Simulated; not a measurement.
A point defect in GaAs. A set of calculations on one system.

Supercell: a = 9.55 Å, b = 9.55 Å, c = 13.67 Å, α = 109.40°, β = 109.40°, γ = 92.81°.

These are results of DFT PBE, scalar-relativistic, plane waves, PAW, not measurements.

Core electrons are frozen (PAW), so the maps are meaningful between the atoms, not at the nuclei.

### 1. The defect

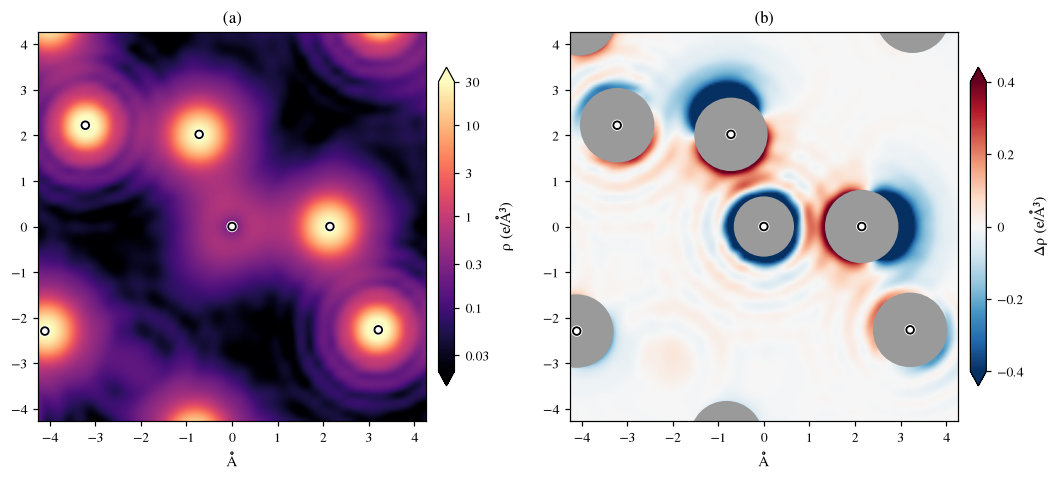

A point defect in GaAs, in a 48-site supercell (relaxed): (a) valence pseudo-density and (b) its difference from the perfect crystal, on a plane through the defect site (centre) and two of its neighbours; periodic copies of the defect may show near the edges. Circles mark nuclei; grey discs cover the cores in (b).

Host space group P6_3mc; k mesh 2×2×2, Gaussian smearing of 0.05 eV; spin-polarised. The host cell comes from a database of computed structures, not from a measurement. The defect started at one place with small seeded moments; other sites and spin states weren't tried.

Which defect is it: a gallium vacancy, an arsenic vacancy or B on a gallium site?

B on a gallium site: the site holds an atom whose density differs from that of its host twins. Counted by group, the number of valence electrons is unchanged (the map also holds any semicore shells that the PAW files keep).

### 2. States near the Fermi level

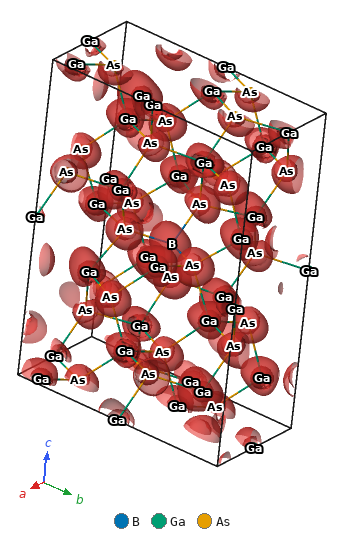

B on a gallium site in GaAs (48-site supercell, relaxed). Density of the Kohn–Sham states between +0.17 and +0.78 eV from the Fermi level (set midway between the highest filled and lowest empty level), scaled to one electron: red surface at 0.003 1/Å³, in the supercell (defect at the centre) seen slightly off an axis.

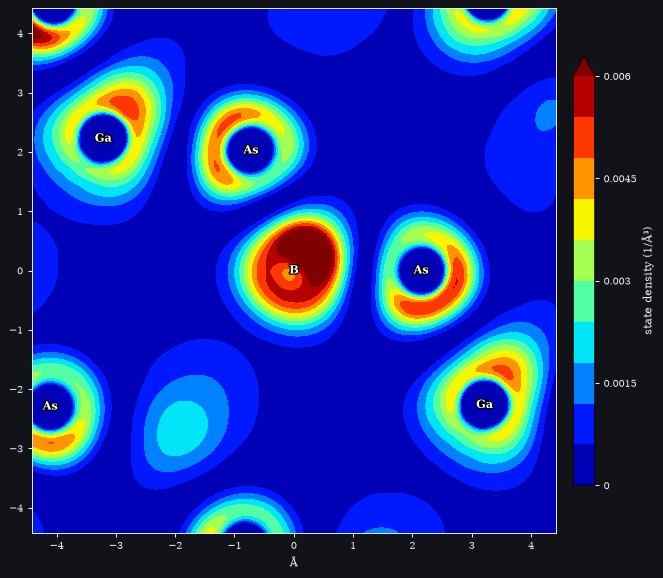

The same field as a map on a plane through the defect site (centre) and two of its neighbours; periodic copies of the defect may show near the edges.

Describe this state.

The state is spread over much of the cell: about 10 % lies on the five atoms within 2.2 Å of the site, out of 48.
- Shares are sums over atomic cells sized by the Bader volumes.
- Projected on a minimal set of atomic orbitals, a measure other than the cells, its character is Ga 4s (45 %), As 4s (30 %) and Ga 4p (15 %).
- The window holds 0.5 one-electron states a cell.
- The perfect supercell's gap on this k mesh is 0.5 eV (semilocal functionals narrow gaps, and a coarse mesh can miss the band edges).

### 3. Changing the charge

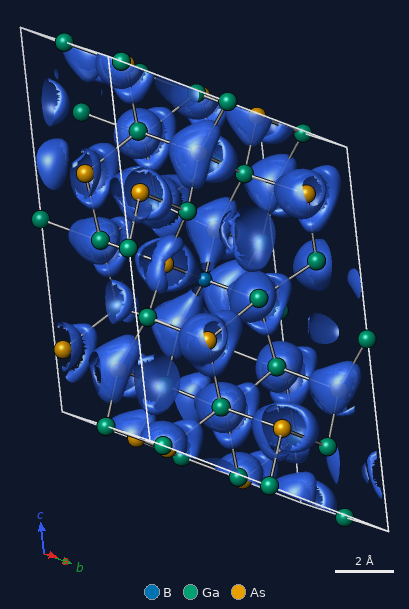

B on a gallium site in GaAs (48-site supercell, charge +1 at the neutral defect's positions). Change of density from the neutral defect, for each electron removed, positive where density is lost: blue surfaces at +0.002, none at −0.002 1/Å³, in the supercell (defect at the centre) seen slightly off an axis (the regions close to the nuclei are left out). Cores are masked to 0.7 Å (B), 0.8 Å (Ga) and 0.8 Å (As).

Host space group P6_3mc; k mesh 2×2×2, Gaussian smearing of 0.05 eV; spin-polarised; the charge is compensated by a uniform background, with no correction for the cell's size. The host cell comes from a database of computed structures, not from a measurement. The defect started at one place with small seeded moments; other sites and spin states weren't tried.

Where does the charge come from or go?

The map is the change of the whole density, so it holds the host's screening as well as the carrier: under 10 % of it stands above the even share that like atoms far from the site hold, and about 10 % lies on the five atoms within 2.2 Å of the site, out of 48. Shares are sums over atomic cells sized by the Bader volumes. Neither charge state keeps a moment in this calculation; in the one with an odd electron count both spins share partly filled bands, which isn't shown to be the ground state. The charged cell has no gap at its Fermi level and the moment changes by less than the charge: the charge is exchanged largely with partly filled bands or levels, so in this small cell it isn't a clean charge state of the defect, whatever the isolated defect does.

Timing: 5 timed runs behind this (inputs of 48 atoms) took 11 s to 3 min of wall time each (median 2.4 min), on 8 threads of AMD EPYC 9R45 (Zen 5). Launch command: `dft run input.yaml --threads 8 --pin off --max-ram 16384MiB --backend cpu --events-out ev --progress --plain --runs-dir out`. The machines were shared, and the program was a development build.
